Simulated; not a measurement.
Start from this file.

```xyz
3
Lattice="2.9358 0.0000 0.0000 -1.4679 2.5425 0.0000 0.0000 0.0000 21.6362" Properties=species:S:1:pos:R:3 pbc="T T T"
Ti    0.0000    1.6950    8.6066
Ti    1.4679    0.8475   10.8185
Ti    0.0000    1.6950   13.0296
```

### Summarise the structure in words.

The element is titanium. The cell holds three atoms. Ti takes two kinds of site: 2h with nine Ti at 2.79 to 2.94 Å; 1f with twelve Ti in an anticuboctahedral arrangement at 2.79 to 2.94 Å. The bonds build Ti layers parallel to (001).

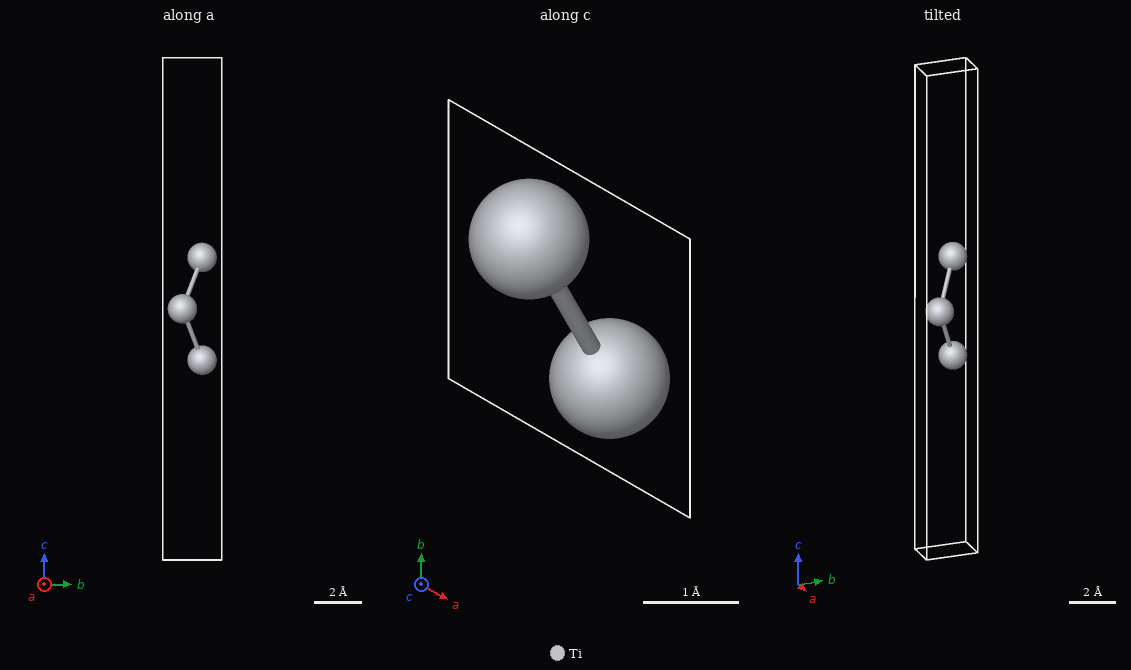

A ball-and-stick rendering, viewed along the a axis, along the c axis and slightly off an axis. The outline marks the simulation cell. Colours: titanium light grey.

The cell started as a structure as deposited in the Crystallography Open Database, from which, or from its relaxed cell, a slab was cut. The atoms were relaxed in a fixed cell with DFT r2SCAN, scalar-relativistic, plane waves, PAW, but for one held in place.
